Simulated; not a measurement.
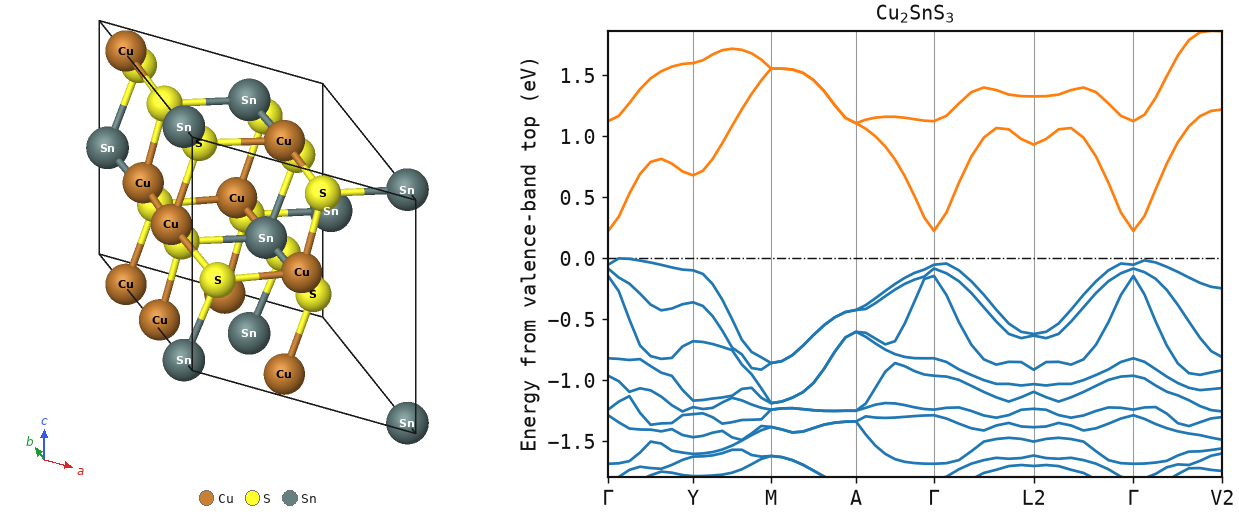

Band structure of Cu₂SnS₃, space group Cc, 12 atoms in the cell, a database entry, rescaled, beside the structure. DFT with r2SCAN, PAW plane waves, no spin polarisation, 5×5×4 k mesh, 500 eV cutoff, Gaussian smearing of 0.04 eV. Energies are counted from the top of the valence band. The path runs straight from each named point to the next.

The material is gapped. The gap along this path is 0.22 eV, from the valence-band top between Γ and Y to the conduction-band bottom at Γ; the smallest direct gap, at Γ, is only slightly larger at 0.28 eV. The top valence band spans 0.9 eV and the lowest conduction band 1.3 eV. The direct gaps are 0.78 eV at Y, 0.28 eV at Γ and 1.53 eV at A.

The atoms aren't at rest in this cell (largest force 1.4 eV/Å), so the relaxed material can differ.

The run behind this (12 atoms in its input) needed 3.6 min of wall time on one thread (processor not recorded). The program was a development build.
